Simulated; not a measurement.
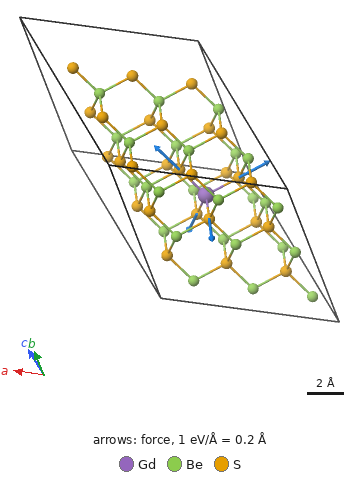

Starting geometry of a defect cell of composition GdBe$_{26}$S$_{27}$ (cell charge +1) with the computed forces as blue arrows. A ball-and-stick model of the cell of the calculation (origin shifted), seen from a free direction.

All numbers below come from DFT, PBE, plane-wave PAW, default files, scalar-relativistic. (plane-wave cutoff 420 eV; k-point mesh 2 × 2 × 2; occupations fermi dirac; smearing width 0.01 eV; collinear spin; atoms relaxed in a fixed cell; force threshold 0.03 eV/Å; at most 40 steps)

Question: Is this structure relaxed? If not, where do the atoms go?

Answer: It isn't relaxed: the largest force vector, on S atoms, is 10.18 eV/Å. The atoms end up moving mostly along the starting forces (cosine between the two patterns 0.97). Over 3 accepted moves (4 points after the start) the energy falls by 7.210 eV per cell of the calculation. Largest force component: 5.9 eV/Å at the start, 0.023 eV/Å at the end. 1 step only repeated the SCF at the same geometry. The largest moves, 0.40 Å, are those of S atoms. Largest moves by element: S 0.40 Å, Be 0.08 Å. Gd stays in place. The cell doesn't change. Near-neighbour distances that change, for instance: Gd–S 2.109 → 2.506 Å, Be–S 2.109 → 2.055 Å, Be–S 2.109 → 2.083 Å. Bond angles that change, for instance: S–Be–S 109.5° → 98.2°, Gd–S–Be 109.5° → 100.0°, Be–S–Be 109.5° → 117.0°. The run took roughly 4 core-minutes on a shared host.

Limits of the set-up: the cell is charged, on a uniform background, and energies carry no finite-size correction.
